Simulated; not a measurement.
The input:

```yaml
crystal:
  lattice:
    - [-1.38371547, 1.38371547, 1.38371547]
    - [1.38371547, -1.38371547, 1.38371547]
    - [1.38371547, 1.38371547, -1.38371547]
  atoms:
    - { symbol: Ni, position: [0.0, 0.0, 0.0], spin: 1.0 }
kpoints:
  mp_grid: { grid: [13, 13, 13] }
  band_path:
    path:
      - [0.0, 0.0, 0.0]
      - [0.5, -0.5, 0.5]
      - [0.0, 0.0, 0.5]
      - [0.0, 0.0, 0.0]
      - [0.25, 0.25, 0.25]
      - [0.5, -0.5, 0.5]
    npoints: 10
scf:
  occupations: { method: fermi_dirac, width: 0.05 }
hamiltonian:
  xc: pbe
  pseudopotentials: { kind: all_electron, lapw: { basis_error: 0.001 } }
magnetization:
  spin_polarized: true
output:
  forces: true
  stress: true
  eigenvalues: true
```

System: bcc Ni, space group Im-3m (No. 229), 1 atom in the primitive cell.

Method: PBE, all-electron LAPW, collinear spin, ferromagnetic start, no spin-orbit coupling, 13×13×13 k mesh, Fermi-Dirac smearing of 0.05 eV.

What does the calculation give for the electronic structure? The path is Γ–H–N–Γ–P–H.

A metal: 1 spin-up and 4 spin-down bands cross the Fermi level along this path. Bands cross the Fermi level on every line of the path. At H the nearest levels lie 0.27 eV below and 0.54 eV above the Fermi level.

The run ends ferromagnetic, with 0.59 μB a cell. The cell is at 8 GPa in this functional. This isn't the form of Ni at room conditions, which is fcc. Bands are joined in order of energy, so crossings between the computed points show as kinks or gaps.

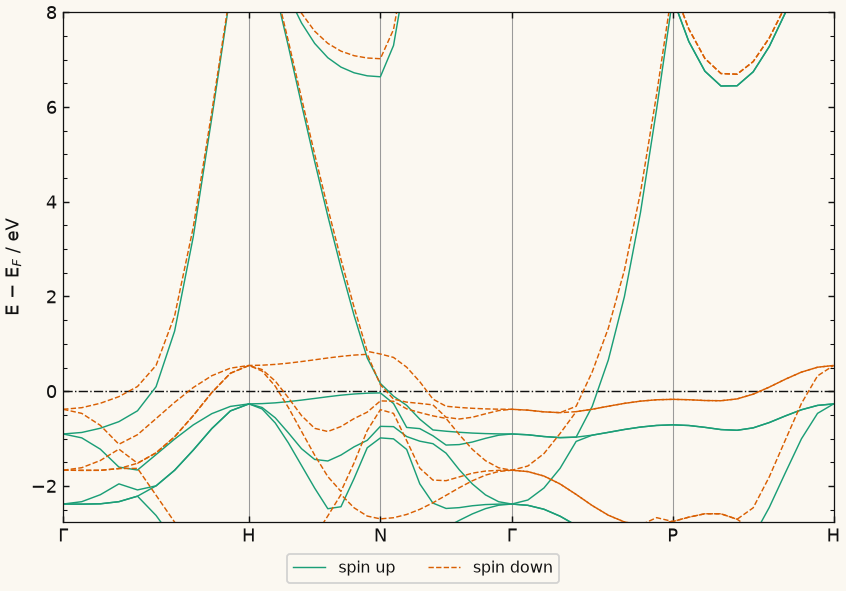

Band structure. Energies are counted from the Fermi level.

Cost: the PBE band structure behind this took 19 s of wall time on 2 threads of AMD EPYC 7R43 (Zen 3), with a peak memory of 0.36 GiB. The command was `dft run input.yaml --threads 2 --pin off --max-ram 6144MiB --backend cpu --events-out ev --progress --plain --runs-dir out`. The host was shared with other jobs. The program was a development build.
